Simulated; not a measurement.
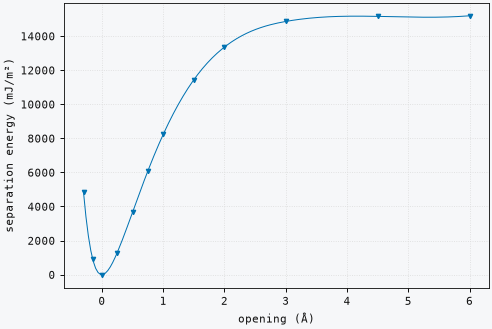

Plotted: separation energy against opening for BN, space group F-43m (No. 216).

Starting cell:
```xyz
12
Lattice="1.8048 -1.8048 0.0000 1.8048 0.0000 -1.8048 7.2193 7.2193 7.2193" Properties=species:S:1:pos:R:3 pbc="T T T"
B     4.6622    1.0526    2.8574
B     2.8574    1.0526    1.0526
B     6.4670    2.8574    2.8574
B    10.0766    4.6622    4.6622
B     6.4670    4.6622    4.6622
B     2.8574   -0.7522   -0.7522
N     5.5646    1.9550    1.9550
N     1.9550    1.9550    1.9550
N     5.5646    3.7598    3.7598
N     9.1742    5.5646    5.5646
N     5.5646    5.5646    5.5646
N     1.9550    0.1502    0.1502
```

Method: rigid opening of a crystal across a plane by lengthening cell vector c along the normal, one cut a cell, unrelaxed, by plane-wave density functional theory with PAW datasets, free energies less that of the undisturbed cell; scalar-relativistic. Level: r2SCAN, no spin polarisation.

wave cutoff 500 eV; k mesh 10×10×2; occupations Gaussian; smearing width 0.05 eV; k shift (0, 0, 0) (mesh steps); start relaxed; height of the cut 0 (fraction of cell vector c).

From this curve and the settings, what does the calculation give for the traction and gap on the k mesh at the same points?

The traction goes from −422 GPa at opening −0.30 Å to 0 GPa at 6.00 Å, not monotonically, with a high of 99 GPa at 0.50 Å. The gap on the k mesh is closed at 4 of the 12 points and is largest, 5.003 eV, at 0.00 Å.

| opening (Å) | traction (GPa) | gap on the k mesh (eV) |
| --- | --- | --- |
| −0.30 | −422 | 4.469 |
| −0.15 | −137 | 4.843 |
| 0.00 | 0 | 5.003 |
| 0.25 | 84 | 4.513 |
| 0.50 | 99 | 3.483 |
| 0.75 | 92 | 2.378 |
| 1.00 | 79 | 1.444 |
| 1.50 | 50 | 0.283 |
| 2.00 | 28 | 0.000 |
| 3.00 | 6 | 0.000 |
| 4.50 | 0 | 0.000 |
| 6.00 | 0 | 0.000 |

Caveats: gap closes along the scan on a mesh chosen for the insulator; no spin polarisation, a magnetic state may lie lower.

Cost: 12 of the runs behind this (r2SCAN single point; inputs of 12 atoms) needed 6.9 to 33 s of wall time each (median 9.8 s), on 2 threads of Arm Neoverse V2. Launch command: `dft run input.yaml --threads 2 --pin off --max-ram 5120MiB --backend cpu --events-out ev --progress --plain --runs-dir out`. The hosts were shared with other jobs. The program was a development build.
